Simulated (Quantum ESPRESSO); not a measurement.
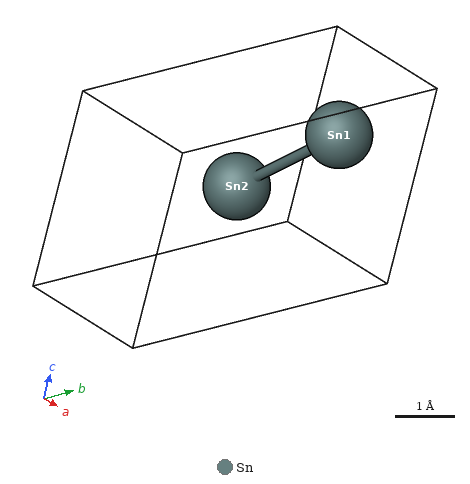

*The input geometry (ball-and-stick view of the cell of the calculation, seen slightly off an axis; atoms are numbered from 1 in the order of the input). An atom can appear more than once, as a periodic image.*

Near neighbours in the periodic cell (some may lie outside the picture): Sn has 4 Sn at 2.75 to 2.87 Å.

Geometry relaxation of Sn

Sn (P-1, 2 atoms in the cell), computed with Kohn-Sham DFT of a periodic cell, LDA with rVV10, unnamed-code NC SR PBE, no spin polarisation (Quantum ESPRESSO 7.5).

The structure derives from an entry of the Crystallography Open Database.

The program's output
```
Step          Energy          fmax
LBFGS:    0    -4396.531857        0.555471
LBFGS:    1    -4396.539837        0.448875
LBFGS:    2    -4396.553661        0.044109
LBFGS:    3    -4396.553776        0.014386
converged True
energy -4396.55377611 eV
forces (eV/A)
[[-0.001181  0.003248 -0.013964]
 [ 0.001181 -0.003248  0.013964]]
stress (eV/A^3, Voigt)
[ 4.76432e-03  4.76432e-03  4.76524e-03  2.29500e-05 -7.16200e-05
  3.00240e-04]
Fermi level 7.5842 eV
```

Trajectory as extended XYZ (Å, eV, eV/Å), 4 frames, from step=0 to step=3
```
2
Lattice="0.0000 3.2333 3.2333 3.2333 0.0000 3.2333 3.2333 3.2333 0.0000" Properties=species:S:1:pos:R:3:forces:R:3 step=0 energy=-4396.53186
Sn    4.9199    4.8950    4.8835   -0.2936  -0.4523  -0.1334
Sn    3.2625    3.2161    3.2452    0.2936   0.4523   0.1334
2
Lattice="0.0000 3.2333 3.2333 3.2333 0.0000 3.2333 3.2333 3.2333 0.0000" Properties=species:S:1:pos:R:3:forces:R:3 step=1 energy=-4396.53984
Sn    4.9157    4.8885    4.8816   -0.2356  -0.3649  -0.1133
Sn    3.2667    3.2226    3.2471    0.2356   0.3649   0.1133
2
Lattice="0.0000 3.2333 3.2333 3.2333 0.0000 3.2333 3.2333 3.2333 0.0000" Properties=species:S:1:pos:R:3:forces:R:3 step=2 energy=-4396.55366
Sn    4.8981    4.8614    4.8731    0.0207   0.0385  -0.0059
Sn    3.2842    3.2498    3.2556   -0.0207  -0.0385   0.0059
2
Lattice="0.0000 3.2333 3.2333 3.2333 0.0000 3.2333 3.2333 3.2333 0.0000" Properties=species:S:1:pos:R:3:forces:R:3 step=3 energy=-4396.55378
Sn    4.8996    4.8637    4.8736   -0.0012   0.0032  -0.0140
Sn    3.2828    3.2475    3.2551    0.0012  -0.0032   0.0140
```

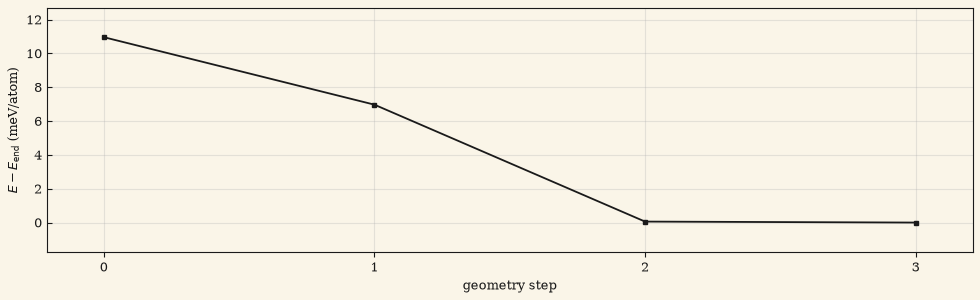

*Progress of the relaxation, step by step (steps are counted from 0).*

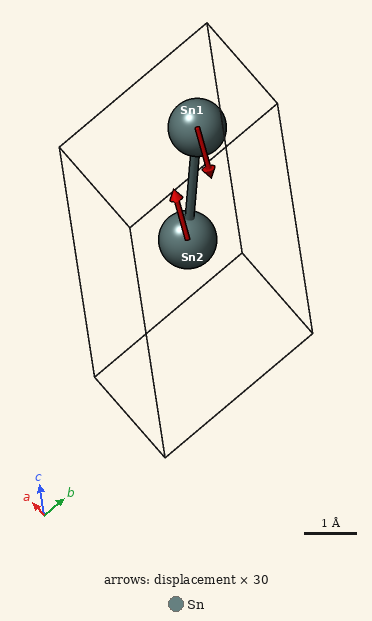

*The starting structure with the displacements as red arrows, magnified 30 times (ball-and-stick view of the cell of the calculation, seen at an oblique angle).*

The largest moves, 0.039 Å, are those of Sn1 and Sn2. The cell doesn't change. Distances before and after: Sn1–Sn2 2.872 → 2.801 Å. Among the angles that change: Sn2–Sn1–Sn2 111.6° → 109.5°, Sn2–Sn1–Sn2 107.4° → 109.5°. The space group (tolerance 0.01 Å) goes from P-1 (No. 2) to Fd-3m (No. 227). The energy falls by 11.0 meV per atom in 3 geometry steps. Largest force component: 0.45 eV/Å at the start, 0.014 eV/Å at the end. (Atoms are counted from 1 in the order of the input.)

The run was set up as follows.

Input
```python
import numpy as np
from ase.calculators.espresso import Espresso, EspressoProfile
from ase.io import read

atoms = read('Sn.xyz')

input_data = {
    'control': {'calculation': 'scf', 'prefix': 'pwscf', 'outdir': './tmp', 'tprnfor': True, 'tstress': True, 'disk_io': 'low'},
    'system': {'ecutwfc': 72.0, 'nbnd': 21, 'input_dft': 'sla+pw+nogx+nogc+vv10', 'occupations': 'smearing', 'smearing': 'mp', 'degauss': 0.00999582},
    'electrons': {'conv_thr': 4e-10, 'electron_maxstep': 120, 'mixing_beta': 0.5},
}
pseudopotentials = {'Sn': 'Sn.upf'}
profile = EspressoProfile(command='pw.x', pseudo_dir='pseudo')
dft = Espresso(profile=profile, input_data=input_data, pseudopotentials=pseudopotentials, kpts=(4, 4, 4), koffset=(0, 0, 0))
atoms.calc = dft

from ase.optimize import LBFGS
done = LBFGS(atoms, trajectory='opt.traj').run(fmax=0.02, steps=30)
print('converged', done)
print(f'energy {atoms.get_potential_energy():.8f} eV')
print('forces (eV/A)')
print(np.round(atoms.get_forces(), 6))
print('stress (eV/A^3, Voigt)')
print(np.round(atoms.get_stress(), 8))
print(f'Fermi level {dft.get_fermi_level():.4f} eV')
```

File Sn.xyz
```
2
Lattice="0.0000000000 3.2333428000 3.2333428000 3.2333428000 0.0000000000 3.2333428000 3.2333428000 3.2333428000 0.0000000000" Properties=species:S:1:pos:R:3 pbc="T T T"
Sn     4.9198770379      4.8949964650      4.8834566646
Sn     3.2624784520      3.2161414163      3.2452188681
```

Launch command:
```bash
OMP_NUM_THREADS=1 python run.py
```

Summary

```tsv
quantity	value
outcome	converged
space group (tolerance 0.01 Å)	P-1 (2) → Fd-3m (227)
electrons treated	28
free energy	−4396.5542 eV
Fermi energy	7.584 eV
gap on the k-point mesh	none (metallic)
pressure	−0.76 GPa
final volume	67.61 Å³
largest force (length of the vector) at the end	0.014 eV/Å
final cell	a = 4.573 Å, b = 4.573 Å, c = 4.573 Å, α = 60.00°, β = 60.00°, γ = 60.00°
hardware	1 thread of AMD EPYC (Zen 3), 24 GiB of memory available, shared host
wall time	4.6 min
peak memory	0.19 GiB
```

Further notes kept with the run: potentials made for another functional; rVV10 parameter b fitted to another functional. Points of doubt noted for this run: coarse mesh; potentials made for another functional; rvv10 parameter b fitted to another functional.
